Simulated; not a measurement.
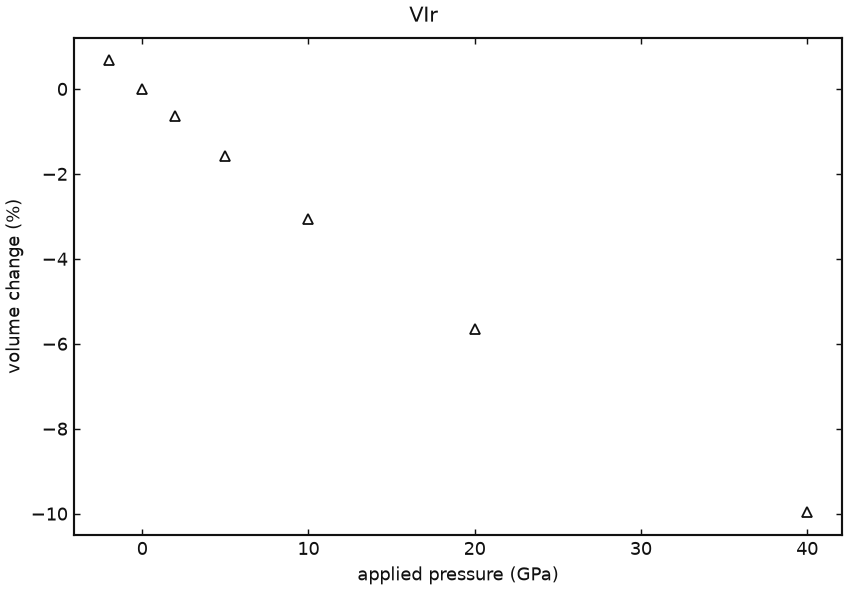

The figure shows the volume change against applied pressure for VIr, space group P4/mmm (No. 123).

The given structure:
```cif
data_structure
_symmetry_space_group_name_H-M 'P 1'
_symmetry_Int_Tables_number 1
_cell_length_a 2.7201
_cell_length_b 2.7201
_cell_length_c 3.6342
_cell_angle_alpha 90.000
_cell_angle_beta 90.000
_cell_angle_gamma 90.000
_cell_volume 26.89
loop_
_atom_site_label
_atom_site_type_symbol
_atom_site_fract_x
_atom_site_fract_y
_atom_site_fract_z
_atom_site_occupancy
V1 V 0.50000 0.50000 0.50000 1
Ir1 Ir 0.00000 0.00000 0.00000 1
```

How it was computed, with an electronic-structure code: volume, enthalpy and cell of a crystal along a series of hydrostatic pressures at zero temperature, keeping its symmetry; changes are against the given cell; the k mesh follows the cell and the gap; plane waves with PAW datasets, Γ-centred k mesh; energies extrapolated to zero smearing. Level: PBEsol, no spin polarisation.

wave cutoff 420 eV; occupations Gaussian; k mesh at zero pressure 16×16×12; smearing width at zero pressure 0.1 eV.

From this curve and the settings, what does the calculation give for the change of a, change of c and enthalpy change at the same points?

The change of a falls from 0.23 % at applied pressure −2 GPa to −3.47 % at 40 GPa. The change of c falls from 0.22 % at applied pressure −2 GPa to −3.38 % at 40 GPa. The enthalpy change rises from −0.17 eV/atom at applied pressure −2 GPa to 3.17 eV/atom at 40 GPa.

| applied pressure (GPa) | change of a (%) | change of c (%) | enthalpy change (eV/atom) |
| --- | --- | --- | --- |
| −2 | 0.23 | 0.22 | −0.17 |
| 0 | 0.00 | 0.00 | 0.00 |
| 2 | −0.21 | −0.21 | 0.17 |
| 5 | −0.54 | −0.51 | 0.42 |
| 10 | −1.04 | −1.00 | 0.83 |
| 20 | −1.95 | −1.88 | 1.63 |
| 40 | −3.47 | −3.38 | 3.17 |

Time and hardware: 7 timed runs behind this (inputs of 2 atoms) took 50 to 84 s of wall time each (median 68 s), on one thread (processor not recorded). For example: PBEsol cell relaxation, 81 s. Launch command: `dft run input.yaml --threads 1 --pin off --max-ram 1331MiB --backend cpu --events-out ev --progress --plain --runs-dir out`. The program was a development build.
